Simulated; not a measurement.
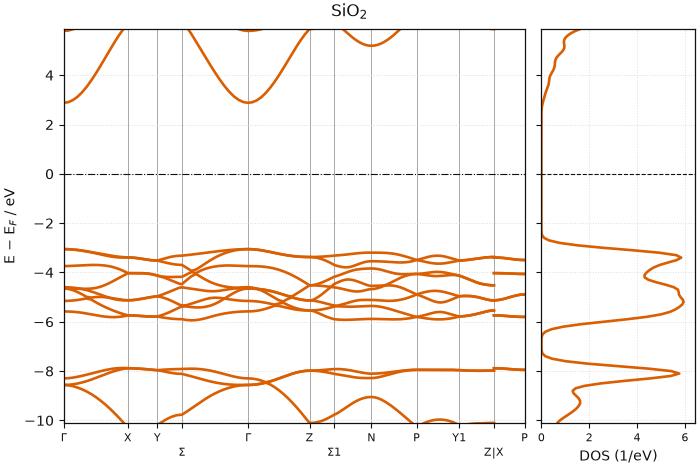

Band structure and density of states. Energies are counted from the Fermi level. The DOS curve is built from the levels of the k mesh with Gaussians 0.55 eV wide, which also blur the band edges; ripples of that width can come from the mesh.

Calculation on SiO2, space group I-42d (No. 122), 6 atoms in the primitive cell; a = 4.955 Å, c = 7.311 Å (tetragonal axes).

PBE, NC, no spin polarisation, no spin-orbit coupling, 8×8×8 k mesh, 1240 eV cutoff, Fermi-Dirac smearing of 0.05 eV.

What does the band structure say about the gap?

The bands leave a gap. The gap along this path is 5.93 eV and direct: both edges lie at Γ.

What are the direct gaps at N and Γ?

The direct gaps are 8.39 eV at N and 5.93 eV at Γ.

LDA, GGA and most meta-GGA functionals understate gaps. The cell is at 5 GPa in this functional. The usual form of SiO2 is α-quartz. In reduced coordinates of the cell that was run, X is (0, 0, 0.5), Y is (−0.23, 0.23, 0.5), Σ is (−0.365, 0.365, 0.365), Z is (0.5, 0.5, −0.5), Σ1 is (0.365, 0.635, −0.365), N is (0, 0.5, 0), P is (0.25, 0.25, 0.25) and Y1 is (0.5, 0.5, −0.23).

Run time: the PBE band structure behind this (6 atoms in its input) took 71 s of wall time on 2 threads of Arm Neoverse V2, with a peak memory of 1.5 GiB. The command was `dft run input.yaml --threads 2 --pin off --max-ram 5632MiB --backend cpu --events-out ev --progress --plain --runs-dir out`. The host was shared, so the time is rough. The program was a development build.
